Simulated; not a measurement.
**Run report: GaP, geometry relaxation**

System: GaP (2 atoms in the cell).
Method: DFT PBE, scalar-relativistic, plane waves, PAW, no spin polarisation.

The structure derives from a Materials Project entry. Figures and captions count atoms from 1; the log counts them from 0 in places.

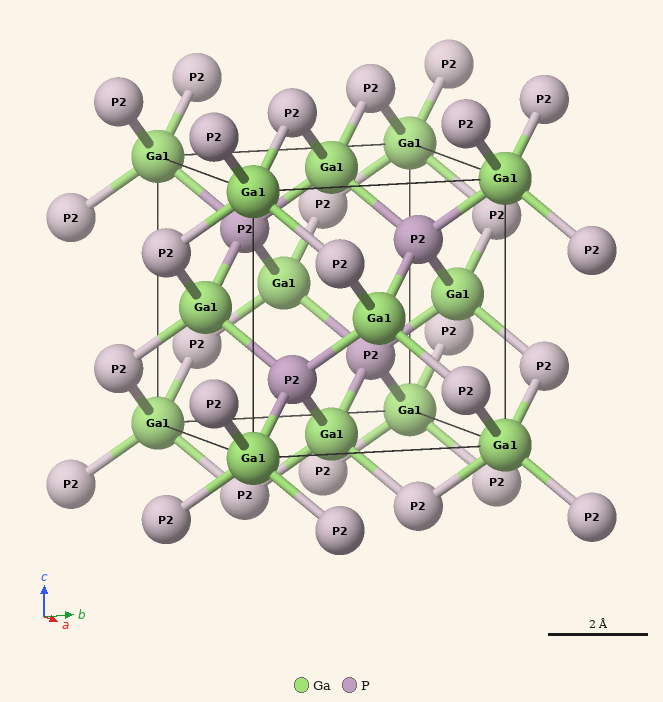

*The starting structure (ball-and-stick view of the cell 4 times as large as that of the calculation, set on its symmetry axes, seen slightly off an axis; neighbours outside the cell are drawn fainter; atoms are numbered from 1 in the order of the input).*

## Key numbers

| quantity | value |
| --- | --- |
| outcome | converged |
| space group (tolerance 0.01 Å) | F-43m (216) |
| electrons treated | 18 |
| free energy | −4539.5574 eV |
| Fermi energy | 7.505 eV |
| gap on the k-point mesh | 1.58 eV |
| pressure | 0.04 GPa |
| final volume | 41.71 Å³ |
| largest force (length of the vector) at the end | under 0.001 eV/Å |
| final cell | a = 3.893 Å, b = 3.893 Å, c = 3.893 Å, α = 60.00°, β = 60.00°, γ = 60.00° |
| hardware | 8 threads of Arm Neoverse V2, 24 GiB of memory available, shared host |
| wall time | 1.4 s (CPU time 8.3 s) |
| peak memory | 0.37 GiB |

## The input
```yaml
crystal:
  lattice:
    - [0.0, 2.7258124945, 2.7258124945]
    - [2.7258124945, 0.0, 2.7258124945]
    - [2.7258124945, 2.7258124945, 0.0]
  atoms:
    - { symbol: Ga, position: [0.0, 0.0, 0.0] }
    - { symbol: P, position: [0.25, 0.25, 0.25] }
basis:
  ecutwfc: 420
kpoints:
  mp_grid: { grid: [8, 8, 8] }
hamiltonian:
  xc: pbe
scf:
  occupations: { method: gaussian, width: 0.02 }
output:
  forces: true
  stress: true
  eigenvalues: true
  write_density: true
  write_potential: true
  elf: true
  volumetric_format: npy
relax:
  adjacent_minimum: "off"
  f_tol: 0.005
  max_steps: 80
  cell: { stress_tol: 0.05 }
```

Command:
```bash
dft run input.yaml --threads 8 --pin off --max-ram 16384MiB --backend cpu --events-out ev --progress --plain --runs-dir out
```

## The program's output
```
Engine: dft, aarch64-unknown-linux-gnu
Pseudopotentials: kind: paw
Pseudopotential: Ga, paw, valence charge 13, recommended cutoff 420 eV (normal), Ga.paw
Pseudopotential: P, paw, valence charge 5, recommended cutoff 420 eV (normal), P.paw
Functional definition: PBE
  parameter kappa = 0.804
  parameter beta = 0.06672455060314922
  exchange = pbe_x(kappa = kappa, mu = beta*pi^2/3)
  correlation = pbe_c(beta = beta)
Crystal: 2 atoms, lattice volume = 40.506 Å³
Basis set: ecut = 420 eV, 749 PW (Γ), exchange–correlation on 54×54×54 points (8 copies of the dense FFT grid, shifted against one another)
Bands: 13, of which v1, the nominal top of the filled ones, is band 9 counted from 1 (8 counted from 0)
Symmetry: 24 space group operations
Space group: F-43m (ITA 216), of the structure as read, at distance tolerance 3.4e-5 Å
k-points: 29 of 512 (time reversal used)
Non-local potential: Ga, projectors of the file, l = 0: 2, l = 1: 2, l = 2: 3, l = 3: 1
Non-local potential: P, projectors of the file, l = 0: 2, l = 1: 2, l = 2: 2
PAW form: soft (Blöchl's): semilocal exchange-correlation on the pseudo side does not see the compensation charge
PAW one-centre angular grid: Ga, 590 points (default); XC on 64 Gauss nodes
PAW one-centre angular grid: P, 110 points (default); XC on 64 Gauss nodes
Initial density: superposition of atomic densities (neutral atoms: chi_scale 0, normalization atom), corrected by the library's trained network
Initial wavefunctions: pseudopotential atomic-orbital guess
Functional: x = pbe(κ = 0.804, μ = 0.2195149727645171), c = pbe(β = 0.06672455060314922)
SCF iter   1: F=—  HF=-4539.549300 eV  |F-HF|=—  |Δ(HF+E_count)|=         —  Δρ=1.57e-3  dr2=1.34e-3  ethr=1.77e-3  ⟨swp⟩=6.6  Hψ=2582  notcnv=0
preconditioner: auto → none  [insulator: Δε(μ)=1.631 eV  Ē_g=15.510 eV  σ=0.020 eV  W_gap=1.00  n_scr=14 (ndim 8)  ℏωp=24.8 eV  f_vac=0.013  D(μ)=0.00/eV (n_scr^D=0)  ε∞_Penn≈3.5]
SCF iter   2: F=—  HF=-4539.548426 eV  |F-HF|=—  |Δ(HF+E_count)|=   8.74e-4  Δρ=1.30e-3  dr2=4.63e-4  ethr=7.43e-6  ⟨swp⟩=2.5  Hψ=1006  notcnv=0
SCF iter   3: F=—  HF=-4539.548223 eV  |F-HF|=—  |Δ(HF+E_count)|=   2.02e-4  Δρ=4.32e-4  dr2=5.75e-5  ethr=2.57e-6  ⟨swp⟩=2.0  Hψ=739  notcnv=0
SCF iter   4: F=—  HF=-4539.548272 eV  |F-HF|=—  |Δ(HF+E_count)|=   4.84e-5  Δρ=1.26e-4  dr2=4.25e-6  ethr=3.19e-7  ⟨swp⟩=2.0  Hψ=642  notcnv=0
SCF iter   5: F=—  HF=-4539.548272 eV  |F-HF|=—  |Δ(HF+E_count)|=   2.27e-7  Δρ=3.18e-5  dr2=4.35e-7  ethr=2.36e-8  ⟨swp⟩=2.0  Hψ=635  notcnv=0
SCF iter   6: F=-4539.548273 eV  HF=-4539.548273 eV  |F-HF|=2.45e-8  |Δ(HF+E_count)|=   4.52e-7  Δρ=1.06e-5  dr2=2.86e-8  ethr=5.56e-10  ⟨swp⟩=11.0  Hψ=2900  notcnv=0
SCF 1 converged in 6 iterations: F = -4539.548273 eV  dr2 = 2.86e-8
  greatest PAW one-centre occupation: 0.994 electrons in one spin orbital (limit 2), on the Ga atom at site 0 (counted from 0), in its partial waves of l = 2
relax step   1: F+E_penalty+E_count = -4539.54827257 eV  Δ(F+E_penalty+E_count) = +0.000e0 eV  max|allowed force component| = 2.313e-16 eV/Å  Δτ_max = 0.0000 Å  P = +2.451 GPa  Ω = 40.506 Å³  (6 SCF iters, dr2 threshold 1.00e-7 eV, accepted)
Crystal: 2 atoms, lattice volume = 41.341 Å³
Basis set: ecut = 420 eV, 869 PW (Γ), exchange–correlation on 54×54×54 points (8 copies of the dense FFT grid, shifted against one another)
Initial density: handed on by an earlier stage of this run
Initial wavefunctions: those handed on with the density
iter 1 solved again at ethr=3.22e-6 eV; its pass at ethr=3.10e-3 eV (dr2=5.79e-4 eV) is discarded
SCF iter   1: F=—  HF=-4539.556379 eV  |F-HF|=—  |Δ(HF+E_count)|=         —  Δρ=1.02e-3  dr2=6.21e-4  ethr=3.22e-6  ⟨swp⟩=2.0  Hψ=2773  notcnv=0
preconditioner: auto → none  [insulator: Δε(μ)=1.603 eV  Ē_g=15.420 eV  σ=0.020 eV  W_gap=1.00  n_scr=14 (ndim 8)  ℏωp=24.5 eV  f_vac=0.013  D(μ)=0.00/eV (n_scr^D=0)  ε∞_Penn≈3.5]
SCF iter   2: F=—  HF=-4539.556271 eV  |F-HF|=—  |Δ(HF+E_count)|=   1.08e-4  Δρ=4.09e-4  dr2=7.20e-5  ethr=3.22e-6  ⟨swp⟩=2.0  Hψ=486  notcnv=0
SCF iter   3: F=—  HF=-4539.556284 eV  |F-HF|=—  |Δ(HF+E_count)|=   1.33e-5  Δρ=1.68e-4  dr2=1.09e-5  ethr=4.00e-7  ⟨swp⟩=3.0  Hψ=665  notcnv=0
SCF iter   4: F=—  HF=-4539.556285 eV  |F-HF|=—  |Δ(HF+E_count)|=   1.26e-6  Δρ=4.32e-5  dr2=5.14e-7  ethr=6.07e-8  ⟨swp⟩=2.0  Hψ=638  notcnv=0
SCF iter   5: F=-4539.556285 eV  HF=-4539.556285 eV  |F-HF|=7.73e-8  |Δ(HF+E_count)|=   5.58e-9  Δρ=1.39e-5  dr2=5.28e-8  ethr=1.11e-9  ⟨swp⟩=11.1  Hψ=3416  notcnv=0
SCF 2 converged in 5 iterations: F = -4539.556285 eV  dr2 = 5.28e-8
  Residual-converged pass: ⟨swp⟩=1.0  Hψ=494  notcnv=0  max |occ|·‖R‖ = 7.1e-9 eV (tolerance 1.0e-8 eV)  dr2=5.28e-8  dr2_onsite=1.66e-9  max |Δocc| = 0.0e0
relax step   2: F+E_penalty+E_count = -4539.55628539 eV  Δ(F+E_penalty+E_count) = -8.013e-3 eV  max|allowed force component| = 8.789e-17 eV/Å  Δτ_max = 0.0000 Å  P = +0.736 GPa  Ω = 41.341 Å³  energy of the carried Pulay correction = -2.136e-4 eV  (5 SCF iters, dr2 threshold 2.00e-7 eV, accepted)
Crystal: 2 atoms, lattice volume = 41.710 Å³
iter 1 solved again at ethr=6.25e-7 eV; its pass at ethr=3.10e-3 eV (dr2=1.12e-4 eV) is discarded
SCF iter   1: F=—  HF=-4539.557093 eV  |F-HF|=—  |Δ(HF+E_count)|=         —  Δρ=4.32e-4  dr2=1.14e-4  ethr=6.25e-7  ⟨swp⟩=2.3  Hψ=2696  notcnv=0
preconditioner: auto → none  [insulator: Δε(μ)=1.580 eV  Ē_g=15.380 eV  σ=0.020 eV  W_gap=1.00  n_scr=14 (ndim 8)  ℏωp=24.4 eV  f_vac=0.013  D(μ)=0.00/eV (n_scr^D=0)  ε∞_Penn≈3.5]
SCF iter   2: F=—  HF=-4539.557074 eV  |F-HF|=—  |Δ(HF+E_count)|=   1.88e-5  Δρ=1.77e-4  dr2=1.35e-5  ethr=6.25e-7  ⟨swp⟩=2.0  Hψ=480  notcnv=0
SCF iter   3: F=—  HF=-4539.557076 eV  |F-HF|=—  |Δ(HF+E_count)|=   2.18e-6  Δρ=6.83e-5  dr2=1.90e-6  ethr=7.49e-8  ⟨swp⟩=2.9  Hψ=664  notcnv=0
SCF iter   4: F=-4539.557077 eV  HF=-4539.557077 eV  |F-HF|=1.19e-7  |Δ(HF+E_count)|=   4.18e-7  Δρ=1.88e-5  dr2=9.45e-8  ethr=1.11e-9  ⟨swp⟩=9.4  Hψ=3274  notcnv=0
SCF 3 converged in 4 iterations: F = -4539.557077 eV  dr2 = 9.45e-8
relax step   3: F+E_penalty+E_count = -4539.55707667 eV  Δ(F+E_penalty+E_count) = -7.913e-4 eV  max|allowed force component| = 4.163e-17 eV/Å  Δτ_max = 0.0000 Å  P = +0.036 GPa  Ω = 41.710 Å³  energy of the carried Pulay correction = -3.066e-4 eV  (4 SCF iters, dr2 threshold 2.00e-7 eV, accepted)
Initial wavefunctions: pseudopotential atomic-orbital guess (no wavefunctions were taken with the density)
iter 1 solved again at ethr=1.14e-6 eV; its pass at ethr=3.10e-3 eV (dr2=2.06e-4 eV) is discarded
SCF iter   1: F=—  HF=-4539.556298 eV  |F-HF|=—  |Δ(HF+E_count)|=         —  Δρ=3.42e-4  dr2=1.13e-6  ethr=1.14e-6  ⟨swp⟩=3.1  Hψ=3444  notcnv=0
preconditioner: auto → none  [insulator: Δε(μ)=1.583 eV  Ē_g=15.379 eV  σ=0.020 eV  W_gap=1.00  n_scr=14 (ndim 8)  ℏωp=24.4 eV  f_vac=0.011  D(μ)=0.00/eV (n_scr^D=0)  ε∞_Penn≈3.5]
SCF iter   2: F=—  HF=-4539.557127 eV  |F-HF|=—  |Δ(HF+E_count)|=   8.29e-4  Δρ=1.73e-4  dr2=4.87e-7  ethr=6.27e-9  ⟨swp⟩=2.2  Hψ=661  notcnv=0
SCF iter   3: F=—  HF=-4539.557352 eV  |F-HF|=—  |Δ(HF+E_count)|=   2.25e-4  Δρ=7.01e-5  dr2=7.66e-8  ethr=2.70e-9  ⟨swp⟩=2.0  Hψ=650  notcnv=0
SCF iter   4: F=—  HF=-4539.557395 eV  |F-HF|=—  |Δ(HF+E_count)|=   4.33e-5  Δρ=3.82e-6  dr2=1.31e-9  ethr=4.25e-10  ⟨swp⟩=2.0  Hψ=641  notcnv=0
SCF iter   5: F=—  HF=-4539.557395 eV  |F-HF|=—  |Δ(HF+E_count)|=   9.20e-8  Δρ=4.46e-7  dr2=6.93e-11  ethr=7.30e-12  ⟨swp⟩=2.0  Hψ=643  notcnv=0
SCF iter   6: F=-4539.557395 eV  HF=-4539.557395 eV  |F-HF|=1.06e-10  |Δ(HF+E_count)|=  2.26e-10  Δρ=1.88e-7  dr2=9.10e-12  ethr=1.00e-12  ⟨swp⟩=7.0  Hψ=2012  notcnv=0
SCF 4 converged in 6 iterations: F = -4539.557395 eV  dr2 = 9.10e-12
relax step   4: F+E_penalty+E_count = -4539.55739522 eV  Δ(F+E_penalty+E_count) = -3.185e-4 eV  max|allowed force component| = 6.939e-17 eV/Å  Δτ_max = 0.0000 Å  P = +0.040 GPa  Ω = 41.710 Å³  stress off target by 3.98e-2 GPa  SCF on the basis re-selected at this cell (its energy is not comparable with the rows above)  (6 SCF iters)
```

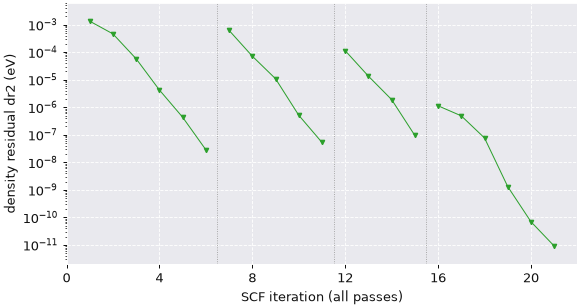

*Convergence of the self-consistent field: density residual dr2 against the SCF iteration. The dotted lines part the SCF passes of the relaxation: geometry steps, rejected trials and re-solves on a re-selected basis.*

The passes take 6, 5, 4 and 6 iterations.

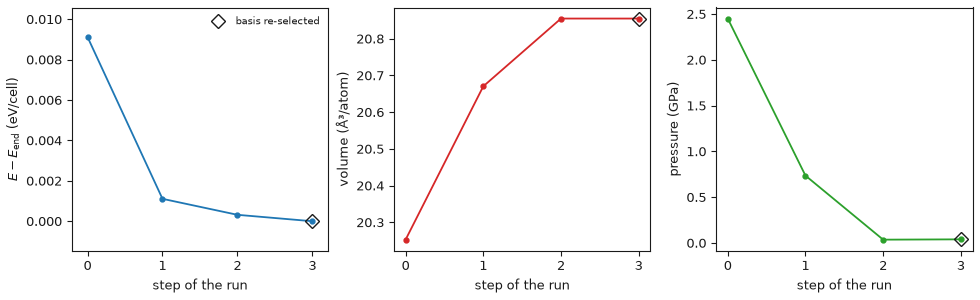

*Progress of the relaxation, step by step (the first geometry is step 0 here and step 1 in the log).*

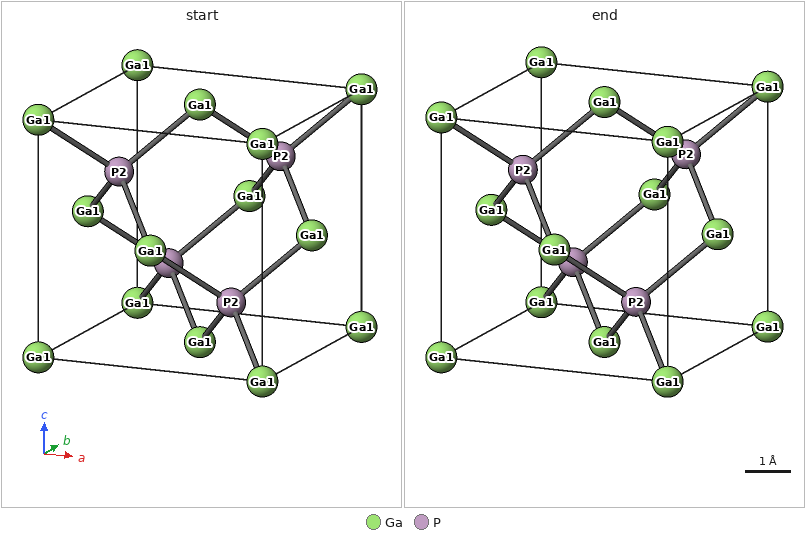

*Before (left) and after (right) the relaxation, at one scale (ball-and-stick view of the cell 4 times as large as that of the calculation, set on its symmetry axes, seen slightly off an axis).*

The atoms keep their places relative to the cell (all moves are under 0.005 Å). The volume changes by +3.0 %, with a = b = c 5.452 → 5.505 Å (+1.0 %). Distances before and after: Ga1–P2 2.361 → 2.384 Å. The space group stays F-43m (No. 216). The energy falls by 8.8 meV per cell of the calculation in 2 geometry steps. All forces vanish by symmetry, so only the cell relaxes. The pressure goes from 2.45 to 0.04 GPa. A last SCF at the same geometry on a re-selected plane-wave basis shifts the energy by −0.3 meV per cell of the calculation. (Atoms are counted from 1 in the order of the input.)

```
basis re-selected at this cell: Δ(F+E_penalty+E_count) = -3.185e-4 eV, ΔP = +0.003 GPa vs the last step (what re-selecting the basis moved, of the pressure what is left beyond the Pulay correction that the steps carried, after the strain that the cell walked since its last selection, with what the two solves' SCF thresholds leave and, on support functions, any second-order correction that the steps lacked; it is no measure of the basis error at this ecutwfc). This SCF's stress stands 3.98e-2 GPa from its target on what of the cell is left free (relax.cell.stress_tol is 5.00e-2 GPa) and its largest allowed force component is 6.94e-17 eV/Å (relax.f_tol is 5.00e-3 eV/Å): within both
SCF converged after 6 iterations
Free energy (F): -4539.557395 eV
Harris-Foulkes:  -4539.557395 eV  (|F-HF|=1.06e-10)
Internal energy: -4539.557395 eV  (E = F + TS)
E sigma→0 (E₀):  -4539.557395 eV
Fermi energy:    7.504863 eV
--- Per-component energies (eV) ---
  E_band       = -63.679825
  E_kinetic    = 185.390559
  E_local      = -2220.447415  (includes V_loc(G=0)·N_el)
  E_nonlocal   = 458.829239
  E_hartree    = 1025.160462
  E_xc         = -130.312300
  E_vxc        = -118.411546  (∫ρ·V_xc dr)
  E_paw        = -2558.555828  (= ΣΔE_a)
  E_vpaw       = -419.361489  (= ΣTr[D̂ρ^β])
  E_aug_tail   = -0.000086  (compensation charges beyond the density's cutoff)
  E_ewald      = -1299.622027
  E_smearing   = -0.000000  (= −TS)
  E_closure    = -0.000000  (closes the sum)
  Σ components = -4539.557395   (vs F -4539.557395, Δ=0.00e0)
--- Forces (eV/Å), atoms counted from 1 ---
  atom   1  Ga     0.00000000     0.00000000    -0.00000000
  atom   2  P     -0.00000000    -0.00000000     0.00000000
  max |Σ_I F_I| component: 6.48e-17 eV/Å
--- Stress (GPa, compression-positive) ---
        0.039849      -0.000000      -0.000000
       -0.000000       0.039849       0.000000
       -0.000000       0.000000       0.039849
  P = ⅓ Tr σ = 0.0398 GPa (0.398 kbar)
--- Band table (eV; the first three rows and the last of 29) ---
  k-point 0: bands = ["-7.7711", "-7.7711", "-7.7711", "-7.6804", "-7.6804", "-5.5576", "6.7134", "6.7134", "6.7134", "8.2960", "10.6054", "10.6054", "10.6054"]
  k-point 1: bands = ["-7.7830", "-7.7668", "-7.7668", "-7.6803", "-7.6803", "-5.3631", "5.0887", "6.4947", "6.4947", "8.9990", "10.9414", "10.9414", "11.1171"]
  k-point 2: bands = ["-7.8098", "-7.7577", "-7.7577", "-7.6791", "-7.6791", "-4.8124", "2.9029", "6.0790", "6.0790", "8.7664", "11.4374", "11.4374", "12.9087"]
  k-point 28: bands = ["-7.8603", "-7.7361", "-7.7165", "-7.6938", "-7.6723", "-2.6468", "0.2926", "3.2782", "3.4357", "11.4079", "11.4452", "12.7273", "12.8635"]
--- Relaxed structure (3 steps of the walk, 3 accepted, 1 SCFs on fresh bases) ---
  F+E_penalty+E_count = -4539.55739522 eV   max|allowed force component| = 6.939e-17 eV/Å   (the final SCF, on the basis selected at the relaxed cell)
  cell:  # Å, volume = 41.7099 Å³
    - [-2.5476860164477946e-33, 2.752558481856748, 2.752558481856748]
    - [2.752558481856748, 1.2228892878949416e-33, 2.752558481856748]
    - [2.752558481856748, 2.752558481856748, 3.1591306603952654e-33]
  atoms:
    - { symbol: Ga, position: [-7.30104368226251e-34, 8.00759629667501e-34, 8.24311383481251e-34] }
    - { symbol: P, position: [0.25, 0.25, 0.25] }
```

## Trajectory as extended XYZ (Å, eV, eV/Å), 4 frames, from step=1 to step=4
```
2
Lattice="0.0000 2.7258 2.7258 2.7258 0.0000 2.7258 2.7258 2.7258 0.0000" Properties=species:S:1:pos:R:3:forces:R:3 step=1 energy=-4539.54827 pressure_GPa=2.45
Ga    0.0000    0.0000    0.0000    0.0000   0.0000   0.0000
P     1.3629    1.3629    1.3629    0.0000   0.0000   0.0000
2
Lattice="0.0000 2.7444 2.7444 2.7444 0.0000 2.7444 2.7444 2.7444 0.0000" Properties=species:S:1:pos:R:3:forces:R:3 step=2 energy=-4539.55628 pressure_GPa=0.74
Ga    0.0000    0.0000    0.0000    0.0000   0.0000   0.0000
P     1.3722    1.3722    1.3722    0.0000   0.0000   0.0000
2
Lattice="0.0000 2.7526 2.7526 2.7526 0.0000 2.7526 2.7526 2.7526 0.0000" Properties=species:S:1:pos:R:3:forces:R:3 step=3 energy=-4539.55708 pressure_GPa=0.04
Ga    0.0000    0.0000    0.0000    0.0000   0.0000   0.0000
P     1.3763    1.3763    1.3763    0.0000   0.0000   0.0000
2
Lattice="0.0000 2.7526 2.7526 2.7526 0.0000 2.7526 2.7526 2.7526 0.0000" Properties=species:S:1:pos:R:3:forces:R:3 step=4 energy=-4539.55739 pressure_GPa=0.04
Ga    0.0000    0.0000    0.0000    0.0000   0.0000   0.0000
P     1.3763    1.3763    1.3763    0.0000   0.0000   0.0000
```

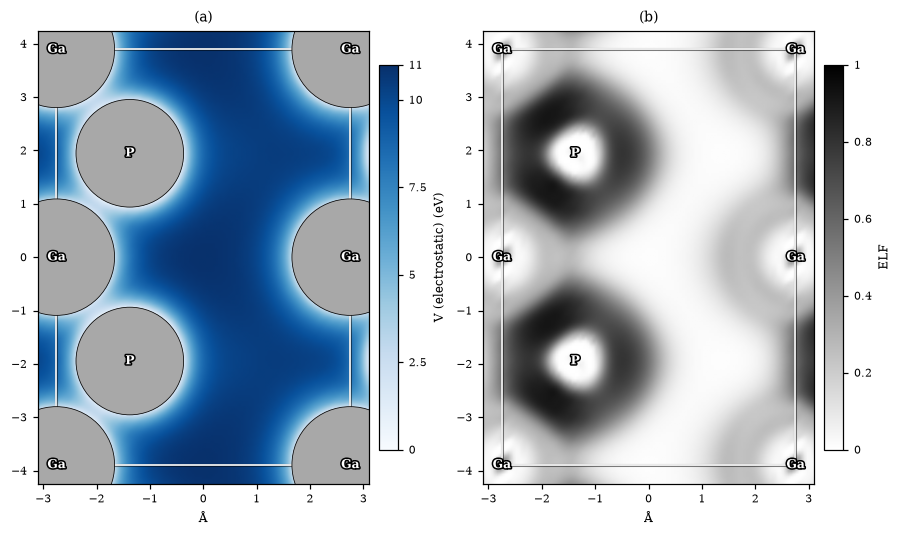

*(a) electrostatic potential (local pseudopotential plus Hartree) felt by an electron; (b) electron localisation function on the (110) plane of the conventional cell. Grey discs, where drawn, cover atomic cores.*

Atoms in the plane: Ga and P. Ga–P (2.38 Å): the ELF is about 0.75 at the midpoint. The strong features right at Ga lie inside the PAW spheres (semicore, d or f shells) and say nothing about bonding. Outside the cores the potential energy rises away from the atoms and is highest about 2.4 Å from the nearest atoms; outside the discs it spans about 10 eV, and its zero is arbitrary. The fields are those of the smooth PAW valence density.
